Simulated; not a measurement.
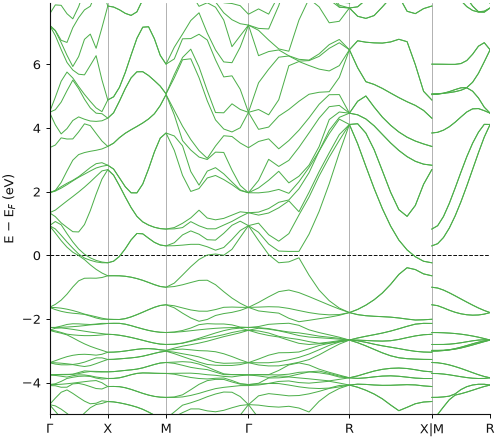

Band structure. Energies are counted from the Fermi level.

Structure: NiSi, space group P2_13, 8 atoms in the cell; cubic a = 4.504 Å.

Method: PBE, built-in PAW, collinear spin, ferromagnetic start that ends with little or no moment, no spin-orbit coupling, 5×5×5 k mesh, 420 eV cutoff, Fermi-Dirac smearing of 0.05 eV.

Does this material conduct, going by its bands?

Answer. A metal: bands cross the Fermi level along this path.

Which levels at Γ lie nearest to the Fermi level?

Answer. At Γ the nearest levels lie 1.63 eV below and 0.93 eV above the Fermi level.

The k mesh is thin for a metal, so its Fermi level is uncertain. The cell is a database's computed one. Bands are joined in order of energy, so crossings between the computed points show as kinks or gaps.

Cost: the PBE band structure behind this (8 atoms in its input) took 22 s on 4 threads of Arm Neoverse V2, with a peak memory of 0.65 GiB. The host was shared, so the time is rough. The program was a development build.
